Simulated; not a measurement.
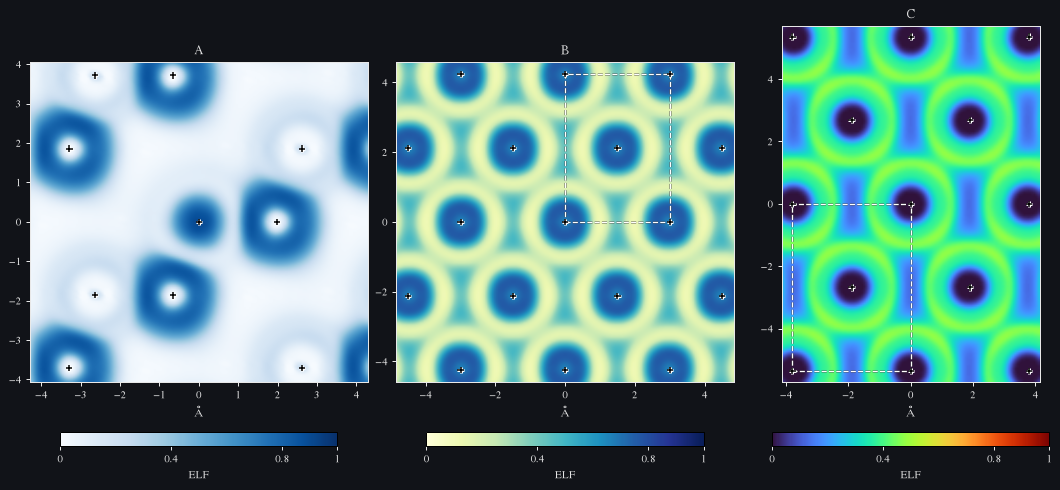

The ELF of 3 systems, each on a plane through atoms (crosses mark nuclei in the plane).

Method: DFT PBE, scalar-relativistic, plane waves, PAW.

System 1: V, the (101) plane of the conventional cell. Space group Im-3m; a cell that goes back to a database of computed crystals (as listed there, or changed since), not necessarily the ambient phase; computed without spin polarisation.

```xyz
2
Lattice="2.9970 0.0000 0.0000 0.0000 2.9970 0.0000 0.0000 0.0000 2.9970" Properties=species:S:1:pos:R:3 pbc="T T T"
V     0.0000    0.0000    0.0000
V     1.4985    1.4985    1.4985
```

System 2: MnGa15N16 (cell with a defect), the (11̄0) plane of the calculation cell. Spin-polarised.

```yaml
crystal:
  lattice:
    - [4.54848, 4.54848, -4.54848]
    - [-4.54848, -4.54848, -4.54848]
    - [-4.54848, 4.54848, 4.54848]
  atoms:
    - { symbol: Mn, position: [0.25000, 0.00000, 0.75000] }
    - { symbol: Ga, position: [0.49970, 0.74960, 0.75000] }
    - { symbol: Ga, position: [0.75000, 0.50000, 0.75000] }
    - { symbol: Ga, position: [0.75000, 0.00000, 0.25000] }
    - { symbol: Ga, position: [0.99960, 0.00000, 0.99970] }
    - { symbol: Ga, position: [0.25000, 0.74960, 0.99970] }
    - { symbol: Ga, position: [0.50040, 0.50011, 0.00040] }
    - { symbol: Ga, position: [0.75011, 0.25040, 0.00040] }
    - { symbol: Ga, position: [0.99960, 0.24970, 0.75000] }
    - { symbol: Ga, position: [0.49970, 0.00000, 0.49960] }
    - { symbol: Ga, position: [0.74989, 0.75030, 0.50030] }
    - { symbol: Ga, position: [0.00030, 0.75030, 0.24989] }
    - { symbol: Ga, position: [0.25000, 0.50000, 0.25000] }
    - { symbol: Ga, position: [0.50040, 0.25040, 0.25011] }
    - { symbol: Ga, position: [0.00030, 0.49989, 0.50030] }
    - { symbol: Ga, position: [0.25000, 0.24970, 0.49960] }
    - { symbol: N, position: [0.25000, 0.00000, 0.00131] }
    - { symbol: N, position: [0.50020, 0.75023, 0.00020] }
    - { symbol: N, position: [0.74997, 0.49997, 0.99977] }
    - { symbol: N, position: [0.75003, 0.00000, 0.49980] }
    - { symbol: N, position: [0.99980, 0.00000, 0.25003] }
    - { symbol: N, position: [0.25000, 0.74980, 0.25003] }
    - { symbol: N, position: [0.49977, 0.49997, 0.24997] }
    - { symbol: N, position: [0.74997, 0.24977, 0.24997] }
    - { symbol: N, position: [0.00023, 0.25020, 0.00020] }
    - { symbol: N, position: [0.50131, 0.00000, 0.75000] }
    - { symbol: N, position: [0.75003, 0.74980, 0.75000] }
    - { symbol: N, position: [0.99869, 0.74869, 0.49869] }
    - { symbol: N, position: [0.25000, 0.50003, 0.49980] }
    - { symbol: N, position: [0.50020, 0.25020, 0.50023] }
    - { symbol: N, position: [0.99980, 0.50003, 0.75000] }
    - { symbol: N, position: [0.25000, 0.25131, 0.75000] }
```

System 3: Sb, the (011̄) plane of the conventional cell. Space group Im-3m; a cell that goes back to a database of computed crystals (as listed there, or changed since), not necessarily the ambient phase; computed without spin polarisation.

```xyz
2
Lattice="3.7929 0.0000 0.0000 0.0000 3.7929 0.0000 0.0000 0.0000 3.7929" Properties=species:S:1:pos:R:3 pbc="T T T"
Sb    0.0000    0.0000    0.0000
Sb    1.8964    1.8964    1.8964
```

> Which map belongs to which system?

Panel A is system 2, MnGa15N16: the plane holds Mn, Ga and N. Ga–N (1.97 Å): the ELF peaks at about 0.85 in the valence shell of N, 0.7 Å from its nucleus, and is about 0.50 at the midpoint. Panel B is system 1, V: the plane holds V. V–V (2.60 Å): the ELF is about 0.25 at the midpoint; no localised pair shows between them. Panel C is system 3, Sb: the plane holds Sb. Sb–Sb (3.28 Å): the ELF is about 0.40 at the midpoint.

Wall times: PBE cell relaxation (2 runs), 3.4 to 5.7 s each on one thread of Intel Xeon 6975P-C (Granite Rapids); PBE relaxation (32 atoms), 38 s on 4 threads of Arm Neoverse V1. Launch command of the longest: `dft run input.yaml --threads 4 --pin off --max-ram 6144MiB --backend cpu --events-out ev --progress --plain --runs-dir out`. This isn't a like-for-like benchmark. The hosts were shared, so the times are rough. The program was a development build.
